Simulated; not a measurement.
# SnO: single-point calculation (part 1 of 2)

The run: single-point calculation of SnO (slab, 8 atoms in the cell). Method and program: DFT PBE+D3(BJ), scalar-relativistic, plane waves, PAW, PAW set soft_1, no spin polarisation.

The structure derives from an entry of the Crystallography Open Database.

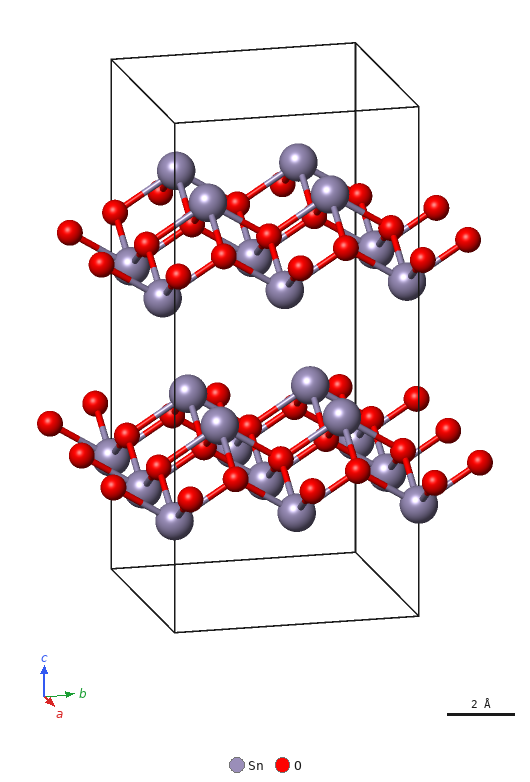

Fig. 1: The input geometry (ball-and-stick view of the 2 × 2 repeat of the cell, with the vacuum cut short, seen slightly off an axis; bonded neighbours outside the cell are drawn too). Near neighbours in the crystal (not all of them lie inside the picture): Sn has 4 O at 2.25 Å; O has 4 Sn at 2.25 Å.

The input
```yaml
crystal:
  lattice:
    - [3.8201526697, 0.0002954396, 0.0]
    - [-0.0003145245, 3.8201526682, 0.0]
    - [0.0, 0.0, 22.2260755522]
  atoms:
    - { symbol: Sn, position: [0.9999453086, 0.9999453086, 0.2024648926] }
    - { symbol: O, position: [0.9999461247, 0.4999461247, 0.2556240248] }
    - { symbol: O, position: [0.4999461247, 0.9999461247, 0.2556240248] }
    - { symbol: Sn, position: [0.4999453086, 0.4999453086, 0.308783157] }
    - { symbol: Sn, position: [0.6249453086, 0.9999453086, 0.5] }
    - { symbol: O, position: [0.6249444925, 1.4999444925, 0.5531591322] }
    - { symbol: O, position: [1.1249444925, 0.9999444925, 0.5531591322] }
    - { symbol: Sn, position: [1.1249453086, 1.4999453086, 0.6063182644] }
basis:
  ecutwfc: 420
kpoints:
  mp_grid: { grid: [7, 7, 1] }
hamiltonian:
  xc: pbe
  pseudopotentials: { kind: paw, paw: { folder: soft_1 } }
  dispersion: d3bj
scf:
  occupations: { method: gaussian, width: 0.05 }
output:
  forces: true
  eigenvalues: true
  write_density: true
  write_potential: true
  elf: true
  volumetric_format: npy
efield:
  axis: 3
  dipole_correction: true
  ramp_width: 0.04
```

Run on 1 thread of Arm Neoverse N1, 98 GiB of memory available, shared host.

Command:
```bash
dft run input.yaml --threads 1 --pin off --max-ram 3072MiB --backend cpu --events-out ev --progress --plain --runs-dir out
```

Log
```
Warning: the atoms were moved onto the symmetric positions of the space group found under crystal.symmetry.tolerance 1.0e-5 (fractional; no operation is sought that the atoms, as they stand in a round, miss by more than twice it, and no atom is moved by as much as it), and the run uses the moved positions. Before a round's move an operation carried an atom to 6.24e-6 Å from where it should land, the largest such distance. Atom 1 (counting from 0) moved farthest, by 3.12e-6 Å; the longest move in fractions of the cell, of whichever atom, is 0.08 of the tolerance, in 1 round. To run the atoms as typed, lower crystal.symmetry.tolerance until the operations that they miss are no longer found, or set crystal.symmetry.detect: false (a key that needs symmetry detection or time reversal refuses this as the deck is read). The positions used, in the order of the run's atom list: position: [0.9999453086, 0.9999453086, 0.2024648926]; position: [0.9999461247, 0.4999453086, 0.2556240248]; position: [0.4999461247, 0.9999453086, 0.2556240248]; position: [0.4999453086, 0.4999453086, 0.308783157]; position: [0.6249453086, 0.9999453086, 0.5]; position: [0.6249444925, 1.4999453086, 0.5531591322]; position: [1.1249444925, 0.9999453086, 0.5531591322]; position: [1.1249453086, 1.4999453086, 0.6063182644]; The lattice was moved too: crystal.lattice misses the space group found at crystal.symmetry.tolerance 1.0e-5 in a digit that the deck types, which is why this is a warning: making the lattice exact moves one of its numbers by a whole unit of that number's last typed decimal, or more. The operation that it misses by the most changes a squared length by the fraction 9.99e-6. The run uses the lattice that is a stretch of the typed one, with no rotation, onto the one that keeps every operation to a double's rounding (on a very oblique basis the stretch itself rounds by more); the deck's lattice vector that moved farthest moved by 9.54e-6 Å. To run the lattice as typed, set crystal.symmetry.tolerance under 9.99e-6, the least fraction by which an operation that the lattice misses changes a squared length (the same key also sets how far an atom may lie from its image, so lowering it can lose operations that the atoms keep only within it), or set crystal.symmetry.detect: false, as for the atoms. crystal.lattice made exact, in Å and degrees: [[3.8201526689500964, 0.00030498204999997814, 0.0], [-0.00030498205000186574, 3.82015266897374, 0.0], [0.0, 0.0, 22.2260755522]]. Pasted over the deck's crystal.lattice, beside positions in fractional coordinates, it runs the same cell (given as lengths and angles, that cell in the form's own orientation, a rigid turn of the misfit's size from the one run here, for which a checkpoint.post_process_only pass over this run's state can be refused: where this run relaxes nothing, give such a pass this deck's own crystal.lattice, as typed; behind a relaxation, as crystal.lattice, the state's own cell, identity.cell in its checkpoint.json), and a matrix so pasted ends this notice, except on a very skew basis of the lattice, where the rounding of the pasted numbers themselves can read as a misfit: the cell is then moved again, and that move is told again. The lattice as run is in this notice's lattice.as_run_ang field (Run.prep()["deck_notices"] in Python, the deck_notice line of an events file, deck_notices of dft run --dry-run=json, or deck_notices in record.json in the deck's checkpoint.write directory).
Engine: dft, aarch64-unknown-linux-gnu
Pseudopotentials: kind: paw
Pseudopotential: Sn, paw, valence charge 14, recommended cutoff 420 eV (normal), [file]
Pseudopotential: O, paw, valence charge 6, recommended cutoff 420 eV (normal), [file]
Functional definition: PBE
  parameter kappa = 0.804
  parameter beta = 0.06672455060314922
  exchange = pbe_x(kappa = kappa, mu = beta*pi^2/3)
  correlation = pbe_c(beta = beta)
Crystal: 8 atoms, lattice volume = 324.358 Å³
Basis set: ecut = 420 eV, 6355 PW (Γ), exchange–correlation on 54×54×300 points (8 copies of the dense FFT grid, shifted against one another)
Bands: 48, of which v1, the nominal top of the filled ones, is band 40 counted from 1 (39 counted from 0)
Symmetry: 2 space group operations
k-points: 16 of 49 (time reversal used)
Non-local potential: Sn, projectors of the file, l = 0: 2, l = 1: 2, l = 2: 2, l = 3: 1
Non-local potential: O, projectors of the file, l = 0: 2, l = 1: 2, l = 2: 1
PAW form: soft (Blöchl's): semilocal exchange-correlation on the pseudo side does not see the compensation charge
PAW one-centre angular grid: Sn, 590 points (default); XC on 64 Gauss nodes
PAW one-centre angular grid: O, 110 points (default); XC on 64 Gauss nodes
Initial density: superposition of atomic densities (neutral atoms: chi_scale 0, normalization atom)
Initial wavefunctions: pseudopotential atomic-orbital guess
Functional: x = pbe(κ = 0.804, μ = 0.2195149727645171), c = pbe(β = 0.06672455060314922)
SCF iter   1: F=—  HF=-26376.231039 eV  |F-HF|=—  |Δ(HF+E_count)|=         —  Δρ=9.26e-2  dr2=3.30e1  ethr=3.10e-3  p=0.000 e·Å  D=1.73e-7 V/Å  ΔV_dip=-0.00 eV  dr2_dipole=4.34e-8  V_vac-E_F(+/−)=5.74/5.74 eV  ⟨swp⟩=6.9  Hψ=2967  notcnv=0
efield: sawtooth ramp at fractional position 0.8844 (placed from the atoms, in the widest stretch of the axis that holds none; the zero of the levels goes with the place), width 0.0400; the density the first Hamiltonian is built on has a dipole p = 0.000 e·Å; the dipole correction subtracts the counter field D = 1.73e-7 V/Å, which shifts the + side's vacuum level by -0.00 eV against the − side's; the planar-averaged density in the ramp window peaks in size at 3.7e-6 e/Å³
preconditioner: auto → Resta (q_TF=auto, 2.161 Å⁻¹)  ε∞=2.0  [insulator: Δε(μ)=3.387 eV  Ē_g=18.174 eV  σ=0.050 eV  W_gap=1.00  n_scr=50 (ndim 8)  ℏωp=18.4 eV  f_vac=0.455  D(μ)=0.00/eV (n_scr^D=0)  ε∞_Penn≈2.0  vacuum switching on, ρ_ref=2.4e-2 e/Å³]
SCF iter   2: F=—  HF=-26370.141559 eV  |F-HF|=—  |Δ(HF+E_count)|=    6.09e0  Δρ=6.53e-2  dr2=1.03e1  ethr=3.10e-3  p=-0.000 e·Å  D=-5.37e-5 V/Å  ΔV_dip=0.00 eV  dr2_dipole=1.09e-7  V_vac-E_F(+/−)=3.11/3.11 eV  ⟨swp⟩=4.9  Hψ=2085  notcnv=0  defer=48
SCF iter   3: F=—  HF=-26368.208390 eV  |F-HF|=—  |Δ(HF+E_count)|=    1.93e0  Δρ=1.43e-2  dr2=6.16e-1  ethr=3.10e-3  p=0.000 e·Å  D=7.41e-7 V/Å  ΔV_dip=-0.00 eV  dr2_dipole=9.64e-8  V_vac-E_F(+/−)=4.17/4.17 eV  ⟨swp⟩=3.1  Hψ=1374  notcnv=0  defer=49
SCF iter   4: F=—  HF=-26368.156252 eV  |F-HF|=—  |Δ(HF+E_count)|=   5.21e-2  Δρ=5.70e-3  dr2=1.79e-1  ethr=7.70e-4  p=0.001 e·Å  D=3.27e-4 V/Å  ΔV_dip=-0.01 eV  dr2_dipole=1.90e-6  V_vac-E_F(+/−)=3.56/3.57 eV  ⟨swp⟩=3.1  Hψ=1190  notcnv=0  defer=49
SCF iter   5: F=—  HF=-26368.124968 eV  |F-HF|=—  |Δ(HF+E_count)|=   3.13e-2  Δρ=1.90e-3  dr2=1.91e-2  ethr=2.24e-4  p=-0.000 e·Å  D=-1.13e-4 V/Å  ΔV_dip=0.00 eV  dr2_dipole=3.54e-7  V_vac-E_F(+/−)=3.83/3.83 eV  ⟨swp⟩=2.8  Hψ=1002  notcnv=0  defer=49
SCF iter   6: F=—  HF=-26368.121774 eV  |F-HF|=—  |Δ(HF+E_count)|=   3.19e-3  Δρ=3.71e-4  dr2=2.65e-3  ethr=2.39e-5  p=0.000 e·Å  D=2.24e-4 V/Å  ΔV_dip=-0.00 eV  dr2_dipole=1.17e-6  V_vac-E_F(+/−)=3.82/3.83 eV  ⟨swp⟩=2.4  Hψ=1063  notcnv=0  defer=49
SCF iter   7: F=—  HF=-26368.121554 eV  |F-HF|=—  |Δ(HF+E_count)|=   2.21e-4  Δρ=3.44e-4  dr2=6.09e-4  ethr=3.31e-6  p=-0.000 e·Å  D=-3.60e-5 V/Å  ΔV_dip=0.00 eV  dr2_dipole=2.98e-8  V_vac-E_F(+/−)=3.89/3.89 eV  ⟨swp⟩=2.2  Hψ=1083  notcnv=0  defer=49
SCF iter   8: F=—  HF=-26368.121434 eV  |F-HF|=—  |Δ(HF+E_count)|=   1.20e-4  Δρ=1.19e-4  dr2=4.59e-5  ethr=7.61e-7  p=0.000 e·Å  D=3.80e-5 V/Å  ΔV_dip=-0.00 eV  dr2_dipole=3.69e-8  V_vac-E_F(+/−)=3.88/3.88 eV  ⟨swp⟩=2.0  Hψ=981  notcnv=0  defer=49
SCF iter   9: F=—  HF=-26368.121215 eV  |F-HF|=—  |Δ(HF+E_count)|=   2.19e-4  Δρ=5.98e-5  dr2=1.67e-5  ethr=5.74e-8  p=0.000 e·Å  D=4.18e-6 V/Å  ΔV_dip=-0.00 eV  dr2_dipole=4.01e-10  V_vac-E_F(+/−)=3.88/3.88 eV  ⟨swp⟩=2.0  Hψ=1153  notcnv=0  defer=49
SCF iter  10: F=—  HF=-26368.121212 eV  |F-HF|=—  |Δ(HF+E_count)|=   2.78e-6  Δρ=8.64e-6  dr2=2.81e-7  ethr=2.09e-8  p=-0.000 e·Å  D=-5.53e-6 V/Å  ΔV_dip=0.00 eV  dr2_dipole=7.38e-10  V_vac-E_F(+/−)=3.88/3.88 eV  ⟨swp⟩=2.0  Hψ=945  notcnv=0  defer=49
SCF iter  11: F=-26368.121212 eV  HF=-26368.121212 eV  |F-HF|=1.38e-8  |Δ(HF+E_count)|=   7.56e-8  Δρ=2.22e-6  dr2=1.72e-8  ethr=1.25e-10  p=0.000 e·Å  D=1.01e-5 V/Å  ΔV_dip=-0.00 eV  dr2_dipole=2.32e-9  V_vac-E_F(+/−)=3.88/3.88 eV  ⟨swp⟩=21.5  Hψ=7659  notcnv=0
SCF 1 converged in 11 iterations: F = -26368.121212 eV  dr2 = 1.72e-8
  greatest PAW one-centre occupation: 0.993 electrons in one spin orbital (limit 2), on the Sn atom at site 3 (counted from 0), in its partial waves of l = 2
```

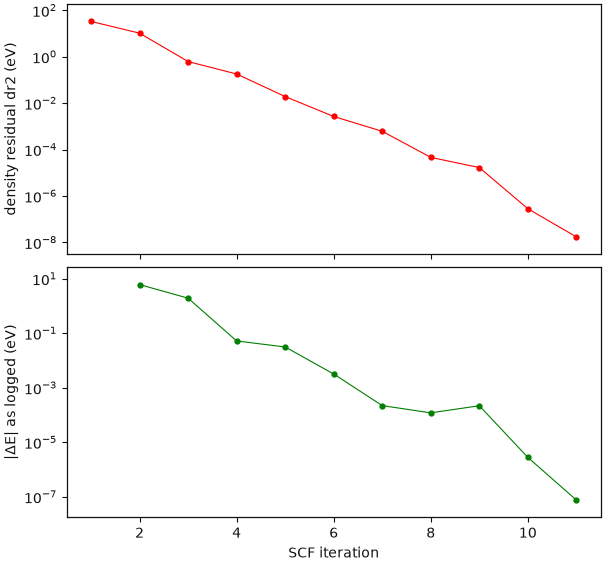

Fig. 2: Convergence of the self-consistent field: density residual dr2 and size of the energy change against the SCF iteration. The residual falls at every step.

Timing: the PBE+D3(BJ) single point behind this (8 atoms in its input) needed 62 s of wall time on one thread of Arm Neoverse N1. The machine was shared, and the program was a development build.
